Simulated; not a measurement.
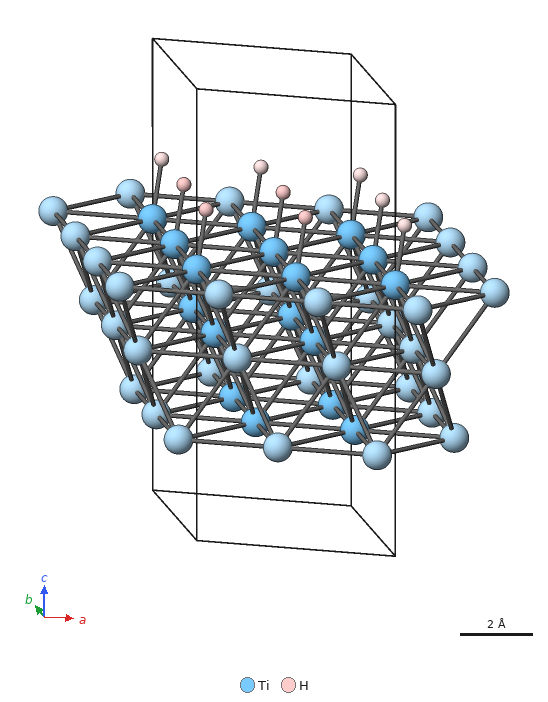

The structure as given in the input (ball-and-stick view of the 2 × 2 repeat of the cell, with the vacuum cut short, seen slightly off an axis; neighbours outside the cell are drawn fainter). An atom can appear more than once, as a periodic image.

Run report: Ti₃H, geometry relaxation

Ti₃H (slab, 4 atoms in the cell), computed with DFT PBE, scalar-relativistic, plane waves, PAW, PAW set soft_1, no spin polarisation.

The structure derives from an entry of the Crystallography Open Database. The input holds or restrains some coordinates.

Log:
```
Engine: dft, aarch64-unknown-linux-gnu
Pseudopotentials: kind: paw
Pseudopotential: Ti, paw, valence charge 12, recommended cutoff 420 eV (normal), [file]
Pseudopotential: H, paw, valence charge 1, recommended cutoff 420 eV (normal), [file]
Functional definition: PBE
  parameter kappa = 0.804
  parameter beta = 0.06672455060314922
  exchange = pbe_x(kappa = kappa, mu = beta*pi^2/3)
  correlation = pbe_c(beta = beta)
Crystal: 4 atoms, lattice volume = 146.377 Å³
Basis set: ecut = 420 eV, 2839 PW (Γ), exchange–correlation on 40×40×270 points (8 copies of the dense FFT grid, shifted against one another)
Bands: 23, of which v1, the nominal top of the filled ones, is band 19 counted from 1 (18 counted from 0)
Symmetry: 2 space group operations
Space group: Cm (ITA 8), of the structure as read, at distance tolerance 5.3e-5 Å
k-points: 25 of 81 (time reversal used)
Non-local potential: Ti, projectors of the file, l = 0: 3, l = 1: 2, l = 2: 3, l = 3: 1
Non-local potential: H, projectors of the file, l = 0: 2, l = 1: 1
PAW form: soft (Blöchl's): semilocal exchange-correlation on the pseudo side does not see the compensation charge
PAW one-centre angular grid: Ti, 590 points (default); XC on 64 Gauss nodes
PAW one-centre angular grid: H, 110 points (default); XC on 64 Gauss nodes
Initial density: superposition of atomic densities (neutral atoms: chi_scale 0, normalization atom)
Initial wavefunctions: pseudopotential atomic-orbital guess
Functional: x = pbe(κ = 0.804, μ = 0.2195149727645171), c = pbe(β = 0.06672455060314922)
SCF iter   1: F=—  HF=-7515.752635 eV  |F-HF|=—  |Δ(HF+E_count)|=         —  Δρ=5.87e-2  dr2=3.75e1  ethr=3.10e-3  p=0.000 e·Å  D=2.80e-6 V/Å  ΔV_dip=-0.00 eV  dr2_dipole=6.21e0  V_vac-E_F(+/−)=8.20/8.20 eV  ⟨swp⟩=7.8  Hψ=2993  notcnv=0
efield: sawtooth ramp at fractional position 0.8302 (placed from the atoms, in the widest stretch of the axis that holds none; the zero of the levels goes with the place), width 0.0400; the density the first Hamiltonian is built on has a dipole p = 0.000 e·Å; the dipole correction subtracts the counter field D = 2.80e-6 V/Å, which shifts the + side's vacuum level by -0.00 eV against the − side's; the planar-averaged density in the ramp window peaks in size at 3.8e-6 e/Å³
preconditioner: auto → LDOS  [metal: Δε(μ)=0.050 eV  Ē_g=3.051 eV  σ=0.100 eV  W_gap=0.27  n_scr=12 (ndim 8)  ℏωp=11.1 eV  f_vac=0.523  D(μ)=3.20/eV (n_scr^D=12)  β→1.0]
SCF iter   2: F=—  HF=-7524.314413 eV  |F-HF|=—  |Δ(HF+E_count)|=    8.56e0  Δρ=1.03e-1  dr2=4.06e2  ethr=3.10e-3  p=-0.391 e·Å  D=-4.83e-1 V/Å  ΔV_dip=9.67 eV  dr2_dipole=2.28e2  V_vac-E_F(+/−)=6.43/-3.23 eV  ⟨swp⟩=13.0  Hψ=4139  notcnv=0  defer=11  recentre
SCF iter   3: F=—  HF=-7513.928932 eV  |F-HF|=—  |Δ(HF+E_count)|=    1.04e1  Δρ=3.16e-2  dr2=1.45e1  ethr=3.10e-3  p=0.007 e·Å  D=8.30e-3 V/Å  ΔV_dip=-0.17 eV  dr2_dipole=3.98e0  V_vac-E_F(+/−)=7.21/7.38 eV  ⟨swp⟩=9.2  Hψ=3201  notcnv=0  defer=2
SCF iter   4: F=—  HF=-7513.274423 eV  |F-HF|=—  |Δ(HF+E_count)|=   6.55e-1  Δρ=6.57e-3  dr2=2.75e-1  ethr=3.10e-3  p=0.123 e·Å  D=1.53e-1 V/Å  ΔV_dip=-3.05 eV  dr2_dipole=3.29e-2  V_vac-E_F(+/−)=6.03/9.04 eV  ⟨swp⟩=4.0  Hψ=1201  notcnv=0
SCF iter   5: F=—  HF=-7513.206952 eV  |F-HF|=—  |Δ(HF+E_count)|=   6.75e-2  Δρ=4.82e-3  dr2=2.45e-1  ethr=7.44e-4  p=0.055 e·Å  D=6.81e-2 V/Å  ΔV_dip=-1.36 eV  dr2_dipole=7.67e-3  V_vac-E_F(+/−)=5.92/7.26 eV  ⟨swp⟩=3.7  Hψ=986  notcnv=0  defer=3
SCF iter   6: F=—  HF=-7513.197785 eV  |F-HF|=—  |Δ(HF+E_count)|=   9.17e-3  Δρ=2.86e-3  dr2=4.25e-2  ethr=6.62e-4  p=-0.131 e·Å  D=-1.62e-1 V/Å  ΔV_dip=3.24 eV  dr2_dipole=3.23e-2  V_vac-E_F(+/−)=5.62/2.40 eV  ⟨swp⟩=3.0  Hψ=889  notcnv=0  defer=3
SCF iter   7: F=—  HF=-7513.176376 eV  |F-HF|=—  |Δ(HF+E_count)|=   2.14e-2  Δρ=8.40e-4  dr2=1.10e-2  ethr=1.15e-4  p=-0.082 e·Å  D=-1.02e-1 V/Å  ΔV_dip=2.03 eV  dr2_dipole=5.57e-3  V_vac-E_F(+/−)=5.64/3.62 eV  ⟨swp⟩=2.1  Hψ=870  notcnv=0
SCF iter   8: F=—  HF=-7513.173922 eV  |F-HF|=—  |Δ(HF+E_count)|=   2.45e-3  Δρ=4.53e-4  dr2=1.38e-3  ethr=2.96e-5  p=-0.044 e·Å  D=-5.40e-2 V/Å  ΔV_dip=1.08 eV  dr2_dipole=2.90e-4  V_vac-E_F(+/−)=5.70/4.62 eV  ⟨swp⟩=2.5  Hψ=700  notcnv=0
SCF iter   9: F=—  HF=-7513.173953 eV  |F-HF|=—  |Δ(HF+E_count)|=   3.05e-5  Δρ=1.79e-4  dr2=9.08e-4  ethr=3.74e-6  p=-0.038 e·Å  D=-4.72e-2 V/Å  ΔV_dip=0.94 eV  dr2_dipole=6.12e-4  V_vac-E_F(+/−)=5.67/4.73 eV  ⟨swp⟩=2.0  Hψ=744  notcnv=0
SCF iter  10: F=—  HF=-7513.173873 eV  |F-HF|=—  |Δ(HF+E_count)|=   7.98e-5  Δρ=7.52e-5  dr2=1.59e-5  ethr=2.45e-6  p=-0.045 e·Å  D=-5.58e-2 V/Å  ΔV_dip=1.12 eV  dr2_dipole=3.09e-10  V_vac-E_F(+/−)=5.68/4.56 eV  ⟨swp⟩=2.0  Hψ=662  notcnv=0
SCF iter  11: F=-7513.173875 eV  HF=-7513.173876 eV  |F-HF|=1.87e-6  |Δ(HF+E_count)|=   3.71e-6  Δρ=2.60e-5  dr2=2.57e-6  ethr=4.22e-8  p=-0.045 e·Å  D=-5.59e-2 V/Å  ΔV_dip=1.12 eV  dr2_dipole=1.49e-6  V_vac-E_F(+/−)=5.68/4.56 eV  ⟨swp⟩=13.1  Hψ=3725  notcnv=0
SCF 1 converged in 11 iterations: F = -7513.173875 eV  dr2 = 2.57e-6
  greatest PAW one-centre occupation: 0.999 electrons in one spin orbital (limit 2), on the Ti atom at site 1 (counted from 0), in its partial waves of l = 0
relax step   1: F+E_penalty+E_count = -7513.17387455 eV  Δ(F+E_penalty+E_count) = +0.000e0 eV  max|allowed force component| = 9.345e-2 eV/Å  Δτ_max = 0.0000 Å  (11 SCF iters, dr2 threshold 1.56e-5 eV, accepted)
Initial density: handed on by an earlier stage of this run
Initial wavefunctions: those handed on with the density
iter 1 solved again at ethr=7.39e-6 eV; its pass at ethr=3.10e-3 eV (dr2=2.74e-3 eV) is discarded
SCF iter   1: F=—  HF=-7513.174512 eV  |F-HF|=—  |Δ(HF+E_count)|=         —  Δρ=7.15e-4  dr2=2.73e-3  ethr=7.39e-6  p=-0.045 e·Å  D=-5.59e-2 V/Å  ΔV_dip=1.12 eV  dr2_dipole=4.76e-4  V_vac-E_F(+/−)=5.67/4.55 eV  ⟨swp⟩=1.0  Hψ=1758  notcnv=0
efield: sawtooth ramp at fractional position 0.8302 (handed on by an earlier solve), width 0.0400; the density the first Hamiltonian is built on has a dipole p = -0.045 e·Å; the dipole correction subtracts the counter field D = -5.59e-2 V/Å, which shifts the + side's vacuum level by +1.12 eV against the − side's; the planar-averaged density in the ramp window peaks in size at 8.7e-6 e/Å³
preconditioner: auto → LDOS  [insulator: Δε(μ)=0.122 eV  Ē_g=2.557 eV  σ=0.100 eV  W_gap=0.55  n_scr=12 (ndim 8)  ℏωp=11.1 eV  f_vac=0.542  D(μ)=4.73/eV (n_scr^D=14)  ε∞_Penn≈19.7  β→1.0]
SCF iter   2: F=—  HF=-7513.174417 eV  |F-HF|=—  |Δ(HF+E_count)|=   9.51e-5  Δρ=3.45e-4  dr2=3.34e-4  ethr=7.37e-6  p=-0.048 e·Å  D=-5.96e-2 V/Å  ΔV_dip=1.19 eV  dr2_dipole=2.19e-5  V_vac-E_F(+/−)=5.75/4.55 eV  ⟨swp⟩=2.0  Hψ=678  notcnv=0
SCF iter   3: F=—  HF=-7513.174380 eV  |F-HF|=—  |Δ(HF+E_count)|=   3.72e-5  Δρ=1.67e-4  dr2=8.11e-5  ethr=9.02e-7  p=-0.046 e·Å  D=-5.69e-2 V/Å  ΔV_dip=1.14 eV  dr2_dipole=7.91e-7  V_vac-E_F(+/−)=5.69/4.55 eV  ⟨swp⟩=2.8  Hψ=765  notcnv=0
SCF iter   4: F=—  HF=-7513.174408 eV  |F-HF|=—  |Δ(HF+E_count)|=   2.80e-5  Δρ=2.92e-5  dr2=4.06e-6  ethr=2.19e-7  p=-0.047 e·Å  D=-5.76e-2 V/Å  ΔV_dip=1.15 eV  dr2_dipole=4.08e-7  V_vac-E_F(+/−)=5.70/4.55 eV  ⟨swp⟩=2.2  Hψ=738  notcnv=0
SCF iter   5: F=—  HF=-7513.174407 eV  |F-HF|=—  |Δ(HF+E_count)|=   2.49e-7  Δρ=1.03e-5  dr2=5.00e-7  ethr=1.10e-8  p=-0.047 e·Å  D=-5.76e-2 V/Å  ΔV_dip=1.15 eV  dr2_dipole=1.21e-9  V_vac-E_F(+/−)=5.71/4.55 eV  ⟨swp⟩=2.0  Hψ=740  notcnv=0
SCF iter   6: F=-7513.174407 eV  HF=-7513.174407 eV  |F-HF|=2.56e-8  |Δ(HF+E_count)|=   4.22e-8  Δρ=3.33e-6  dr2=5.84e-8  ethr=2.70e-10  p=-0.047 e·Å  D=-5.77e-2 V/Å  ΔV_dip=1.15 eV  dr2_dipole=3.21e-9  V_vac-E_F(+/−)=5.71/4.55 eV  ⟨swp⟩=7.2  Hψ=2645  notcnv=0
SCF 2 converged in 6 iterations: F = -7513.174407 eV  dr2 = 5.84e-8
relax step   2: F+E_penalty+E_count = -7513.17440730 eV  Δ(F+E_penalty+E_count) = -5.327e-4 eV  max|allowed force component| = 1.960e-2 eV/Å  Δτ_max = 0.0145 Å  (6 SCF iters, accepted)
```

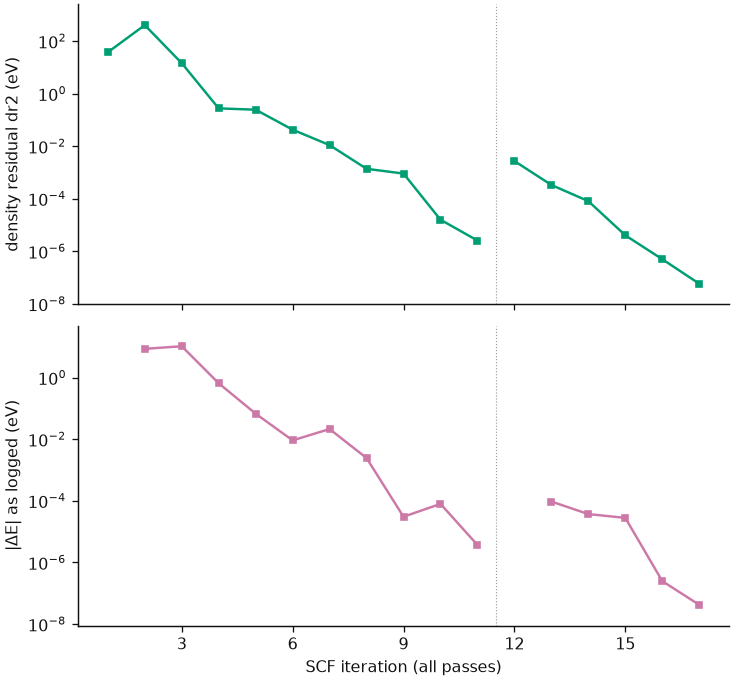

Convergence of the self-consistent field: density residual dr2 and size of the energy change against the SCF iteration. The dotted lines part the SCF passes of the relaxation: geometry steps, rejected trials and re-solves on a re-selected basis. The passes take 11 and 6 iterations.

```
SCF converged after 6 iterations
Free energy (F): -7513.174407 eV
Harris-Foulkes:  -7513.174407 eV  (|F-HF|=2.56e-8)
Internal energy: -7513.150727 eV  (E = F + TS)
E sigma→0 (E₀):  -7513.162567 eV
Entropy (-TS):   -0.023680 eV (-5.920 meV/atom)
Fermi energy:    1.622115 eV
Dipole field:    D = -0.057583 V/Å  (p = -0.046580 e·Å, saw-weighted, corrected)
Work function:   Φ+ = 5.7049 eV   Φ− = 4.5534 eV
Levels:          The Fermi level and band energies are counted from a zero that moves with the ramp; work functions are not
--- Per-component energies (eV) ---
  E_band       = -895.737616
  E_kinetic    = 857.127819
  E_local      = -27317.438264  (includes V_loc(G=0)·N_el)
  E_nonlocal   = 182.937090
  E_hartree    = 13176.347767
  E_xc         = -356.115820
  E_vxc        = -446.127840  (∫ρ·V_xc dr)
  E_paw        = -3127.716760  (= ΣΔE_a)
  E_vpaw       = -523.534942  (= ΣTr[D̂ρ^β])
  E_aug_tail   = -0.001133  (compensation charges beyond the density's cutoff)
  E_efield     = 0.001341  (sawtooth field / dipole correction)
  E_vefield    = -1.390268  (∫n·V_field dr)
  E_ewald      = 9071.707232
  E_smearing   = -0.023680  (= −TS)
  E_closure    = 0.000000  (closes the sum)
  Σ components = -7513.174407   (vs F -7513.174407, Δ=0.00e0)
--- Forces (eV/Å), atoms counted from 1 ---
  atom   1  Ti    -0.00000000     0.02660623     0.07589498
  atom   2  Ti     0.00000000    -0.02541067    -0.45159965
  atom   3  Ti     0.00000000    -1.38438429     0.39520175
  atom   4  H     -0.00000000     1.38320927    -0.01960027
  max |Σ_I F_I| component: 1.03e-4 eV/Å
--- Band table (eV; the first three rows and the last of 25) ---
  k-point 0: bands = ["-55.2002", "-55.1782", "-54.8832", "-31.6825", "-31.4845", "-31.2099", "-31.1584", "-31.1572", "-31.1374", "-31.0019", "-30.8731", "-30.8639", "-4.2697", "-3.2130", "-1.7047", "-0.6375", "1.5245", "2.2888", "2.3019", "2.3103", "2.4881", "2.5035", "2.5038"]
  k-point 1: bands = ["-55.1897", "-55.1684", "-54.8751", "-31.6612", "-31.4838", "-31.2252", "-31.2246", "-31.2032", "-31.1719", "-30.9936", "-30.9183", "-30.8855", "-3.9419", "-2.9261", "-1.4463", "-0.4502", "1.4728", "1.7808", "2.1467", "2.2463", "2.4228", "2.5083", "2.6604"]
  k-point 2: bands = ["-55.1629", "-55.1433", "-54.8546", "-31.6101", "-31.4939", "-31.3810", "-31.3492", "-31.2616", "-31.2088", "-31.0450", "-30.9965", "-30.9170", "-3.0567", "-2.1957", "-0.9015", "0.0133", "0.9980", "1.2830", "1.6945", "1.9071", "2.3816", "2.7457", "2.9903"]
  k-point 24: bands = ["-55.1193", "-55.1013", "-54.8209", "-31.6435", "-31.5668", "-31.5180", "-31.4781", "-31.3426", "-31.3160", "-31.1495", "-31.0468", "-31.0030", "-1.4437", "-0.7282", "-0.1103", "0.6027", "0.7415", "1.0581", "1.2627", "1.4954", "1.8124", "2.4715", "3.0510"]
--- Relaxed structure (2 steps of the walk, 2 accepted, 0 SCFs on fresh bases) ---
  F+E_penalty+E_count = -7513.17440730 eV   max|allowed force component| = 1.960e-2 eV/Å
  atoms:
    - { symbol: Ti, position: [0.66666666665, 0.3333333333, 0.20006476250000002] }
    - { symbol: Ti, position: [0.33333333335, 0.6666666667, 0.31244293060000006] }
    - { symbol: Ti, position: [0.0, 0.0, 0.42481380790000006] }
    - { symbol: H, position: [0.16666666665000002, 0.3333333333, 0.5011432191446821] }
```

Trajectory as extended XYZ (Å, eV, eV/Å), 2 frames, from step=1 to step=2:
```
4
Lattice="2.9075 0.0000 0.0000 -1.4538 2.5180 0.0000 0.0000 0.0000 19.9935" Properties=species:S:1:pos:R:3:forces:R:3 step=1 energy=-7513.17388
Ti    1.4538    0.8393    4.0000    0.0000   0.0267   0.0760
Ti    0.0000    1.6787    6.2468    0.0000  -0.0256  -0.4529
Ti    0.0000    0.0000    8.4935    0.0000  -1.4469   0.2837
H     0.0000    0.8393   10.0051    0.0000   1.4455   0.0935
4
Lattice="2.9075 0.0000 0.0000 -1.4538 2.5180 0.0000 0.0000 0.0000 19.9935" Properties=species:S:1:pos:R:3:forces:R:3 step=2 energy=-7513.17441
Ti    1.4538    0.8393    4.0000    0.0000   0.0266   0.0759
Ti    0.0000    1.6787    6.2468    0.0000  -0.0254  -0.4516
Ti    0.0000    0.0000    8.4935    0.0000  -1.3844   0.3952
H     0.0000    0.8393   10.0196    0.0000   1.3832  -0.0196
```

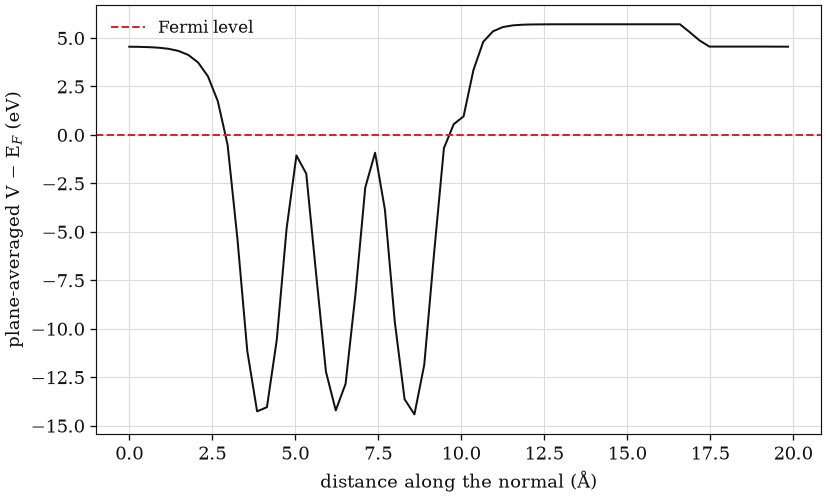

Plane average of the electrostatic potential energy of an electron across the cell, from the Fermi level. The vacuum level lies 5.70 eV above the Fermi level on the upper side and 4.55 eV on the lower.

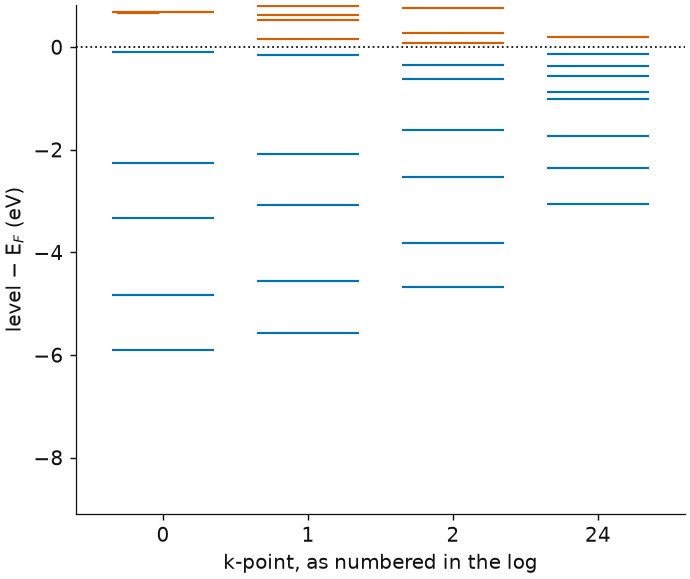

Kohn–Sham levels near the Fermi level (dotted) at the few k-points that the log prints; levels within 0.02 eV of each other stand side by side. The system is metallic on the full mesh.

The run was set up as follows.

Input file:
```yaml
crystal:
  lattice:
    - [2.9075446931, 0.0, 0.0]
    - [-1.4537723466, 2.5180075669, 0.0]
    - [0.0, 0.0, 19.9935258482]
  atoms:
    - { symbol: Ti, position: [0.6666666667, 0.3333333333, 0.2000647625] }
    - { symbol: Ti, position: [0.3333333333, 0.6666666667, 0.3124429306] }
    - { symbol: Ti, position: [0.0, 0.0, 0.4248138079] }
    - { symbol: H, position: [0.1666666667, 0.3333333333, 0.5004172753] }
basis:
  ecutwfc: 420
kpoints:
  mp_grid: { grid: [9, 9, 1] }
hamiltonian:
  xc: pbe
  pseudopotentials: { kind: paw, paw: { folder: soft_1 } }
scf:
  occupations: { method: gaussian, width: 0.1 }
output:
  forces: true
  eigenvalues: true
relax:
  adjacent_minimum: "off"
  f_tol: 0.025
  max_steps: 16
  constraints: [{ sites: [0, 1, 2] }, { sites: [3], fix: xy }]
efield:
  axis: 3
  dipole_correction: true
  ramp_width: 0.04
```

Launch command:
```bash
dft run input.yaml --threads 1 --pin off --max-ram 3072MiB --backend cpu --events-out ev --progress --plain --runs-dir out
```

Key numbers:

```json
{"quantity": "outcome", "value": "converged under the restraints of the input"}
{"quantity": "electrons treated", "value": "37"}
{"quantity": "free energy", "value": "−7513.1744 eV"}
{"quantity": "work function, top face", "value": "5.70 eV"}
{"quantity": "work function, bottom face", "value": "4.55 eV"}
{"quantity": "Fermi energy", "value": "1.622 eV"}
{"quantity": "gap on the k-point mesh", "value": "none (metallic)"}
{"quantity": "final volume", "value": "146.38 Å³"}
{"quantity": "work function (upper face)", "value": "5.70 eV"}
{"quantity": "largest force (length of the vector) at the end, held atoms and coordinates included", "value": "1.440 eV/Å"}
{"quantity": "hardware", "value": "1 thread of Arm Neoverse V1, 24 GiB of memory available, shared host"}
{"quantity": "wall time", "value": "26 s"}
{"quantity": "peak memory", "value": "0.36 GiB"}
```
